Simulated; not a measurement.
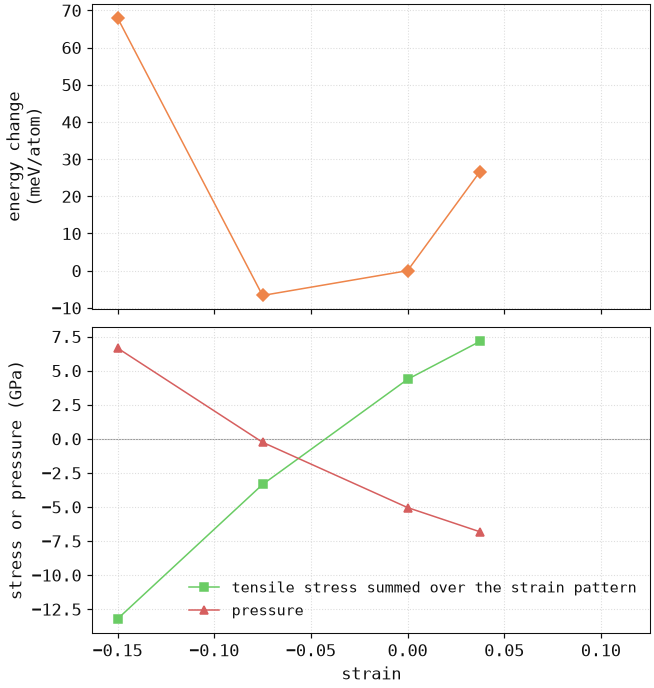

Plotted: energy change, tensile stress summed over the strain pattern and pressure against strain for AsP, space group R3m (No. 160).

Starting cell:
```yaml
crystal:
  lattice:
    - [1.84263, 1.06384, 3.32627]
    - [-1.84263, 1.06384, 3.32627]
    - [0.00000, -2.12769, 3.32627]
  atoms:
    - { symbol: P, position: [0.77252, 0.77252, 0.77252] }
    - { symbol: As, position: [0.22748, 0.22748, 0.22748] }
```

Computed with an electronic-structure code: homogeneous strain of a crystal along one Voigt pattern with engineering shear, fractional coordinates fixed, by plane-wave density functional theory with PAW datasets, free energies less that of the undisturbed cell, pressure positive in compression; scalar-relativistic. Level: LDA, no spin polarisation.

```csv
setting,value
wave cutoff,420 eV
k mesh,15×15×15
occupations,Gaussian
smearing width,0.15 eV
k shift,"(0, 0, 0) (mesh steps)"
start,as given
strain pattern,"(0, 0, 1, 0, 0, 0) (xx yy zz yz xz xy with engineering shear)"
```

The point at strain 0.1125 is left out of the plot. What does the calculation give there?

```json
{"strain": "0.1125", "energy change (meV/atom)": "111", "tensile stress summed over the strain pattern (GPa)": "11.0", "pressure (GPa)": "-9.8"}
```

Keep in mind: reference crystal is not relaxed.

Cost: 5 of the runs behind this (LDA single point; inputs of 2 atoms) needed 15 to 22 s of wall time each (median 20 s), on one thread (processor not recorded). Launch command: `dft run input.yaml --threads 1 --pin off --max-ram 1228MiB --backend cpu --events-out ev --progress --plain --runs-dir out`. The program was a development build.
